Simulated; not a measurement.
# Calculations on Mo

Part 1: Relaxation

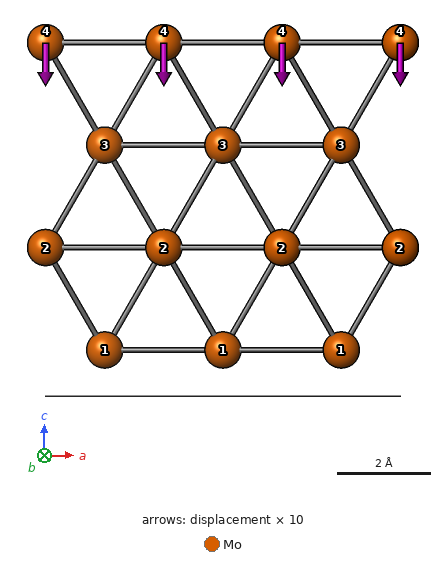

This is a constrained relaxation of a slab of composition Mo (cut from the Im-3m phase). The starting structure is drawn; purple arrows show the displacements, 10 times their true length.

Style: ball-and-stick. Shown: the 3 × 3 repeat of the cell, outlined in the plane, without the vacuum, along the b axis.

Case: clean slab, lower half held. The slab is the (1 1 0) face of Mo. 2 atoms are held fixed.

Theory: DFT PBEsol, scalar-relativistic, plane waves, PAW. Settings: plane-wave cutoff 420 eV; k-point mesh 11 × 11 × 1; occupations gaussian; smearing width 0.1 eV; no spin polarisation; dipole correction; atoms relaxed in a fixed cell; force threshold 0.03 eV/Å; at most 70 steps.

**What happened in the run?**

Over 3 accepted moves (5 points after the start) the energy falls by 32.5 meV per cell of the calculation. The largest force component left free by the constraints goes from 0.65 to 0.00038 eV/Å. The line search rejected the trial step at point 1 of the run, counted from 0. 1 step only repeated the SCF at the same geometry. The largest move is that of Mo4, 0.096 Å along the normal (−c). The lattice vectors keep their values. Near-neighbour distances that change, for instance: Mo3–Mo4 2.710 → 2.632 Å, Mo3–Mo4 (another image) 3.129 → 3.062 Å. Bond angles that change, for instance: Mo3–Mo4–Mo3 70.5° → 73.0°. The run took 120 s on 1 thread of Intel(R) Xeon(R) Platinum 8488C (Sapphire Rapids) (shared host), peak memory 0.52 GiB.

Part 2: Scan

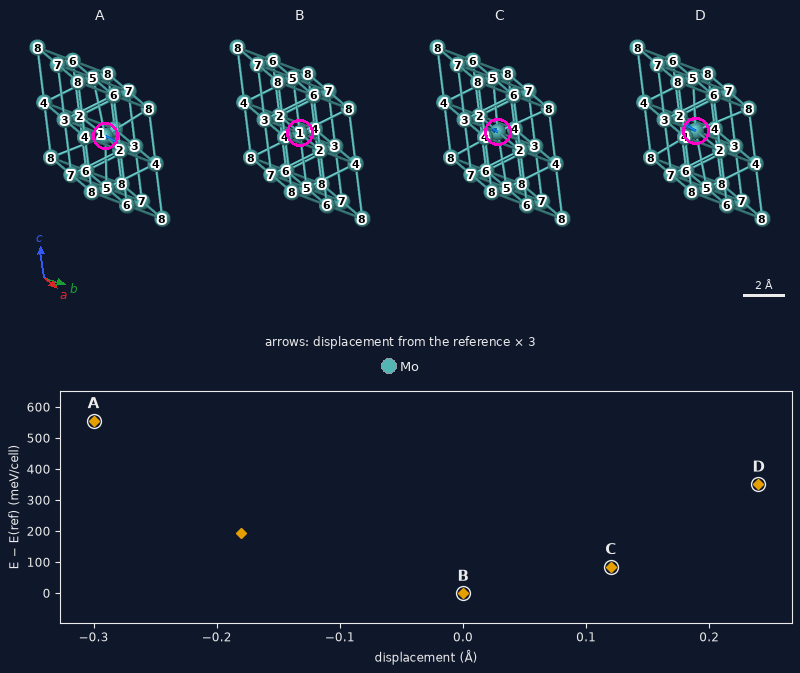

A crystal of Mo (Im-3m): Mo1 (one in each cell of 8 atoms) is moved towards the nearest copy of atom 4 (Mo) at 3.160 Å, all else fixed. The lettered frames are marked on the plot. Style: ball-and-stick. Shown: the cell of the calculation, slightly off an axis. The ringed atoms are those of the scanned coordinate. Blue arrows: displacements from the reference.

The calculation used DFT PBE, scalar-relativistic, plane waves, PAW. (plane-wave cutoff 420 eV; k-point mesh 14 × 14 × 14; occupations gaussian; smearing width 0.15 eV; no spin polarisation). Energies (free energies at the smearing named) are counted from the relaxed crystal.

Read off the main features of the energy profile.

The lowest computed point lies at the displacement 0.00 Å (0 meV/cell). The end points stand at 557 meV/cell (−0.30 Å) and 352 meV/cell (0.24 Å). A fit over the points gives a curvature at zero of about 12 eV/Å². At the highest point the shortest interatomic distance is 2.58 Å, against 2.74 Å in the reference. The distortion takes the space group from Im-3m to I4mm.

Part 3: Scan

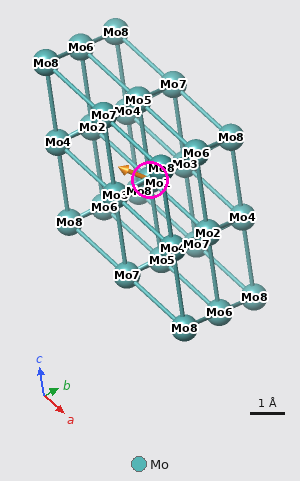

A scan of a crystal of Mo (Im-3m): Mo1 (one in each cell of 8 atoms) is moved along Cartesian [1 0 0], all else fixed. The picture shows the reference cell. The orange arrows give the direction of positive displacement. The ringed atoms are those of the scanned coordinate. A ball-and-stick model of the cell of the calculation, seen slightly off an axis.

All numbers below come from DFT PBE, scalar-relativistic, plane waves, PAW. Set-up: plane-wave cutoff 420 eV; k-point mesh 14 × 14 × 14; occupations gaussian; smearing width 0.15 eV; no spin polarisation. Energies (free energies at the smearing named) are counted from the relaxed crystal.

```
Mo
1.0
    -3.16044   -3.16044    3.16044
    -3.16044    3.16044   -3.16044
     3.16044   -3.16044   -3.16044
Mo
8
Direct
  0.50000 0.50000 0.50000
  0.00000 0.50000 0.50000
  0.50000 0.00000 0.50000
  0.00000 0.00000 0.50000
  0.50000 0.50000 0.00000
  0.00000 0.50000 0.00000
  0.50000 0.00000 0.00000
  0.00000 0.00000 0.00000
```

> What energies does the calculation give (the displacement: −0.60, −0.30, 0.00, 0.15, 0.45 Å)?

```tsv
displacement (Å)	energy change (eV/cell)
−0.60	2.24
−0.30	0.56
0.00	0.00
0.15	0.14
0.45	1.28
```

The lowest computed point lies at the displacement 0.00 Å (0.00 eV/cell). The end points stand at 2.24 eV/cell (−0.60 Å) and 1.28 eV/cell (0.45 Å). A fit over the points gives a curvature at zero of about 13 eV/Å². At the highest point the shortest interatomic distance is 2.44 Å, against 2.74 Å in the reference. The distortion takes the space group from Im-3m to I4mm.
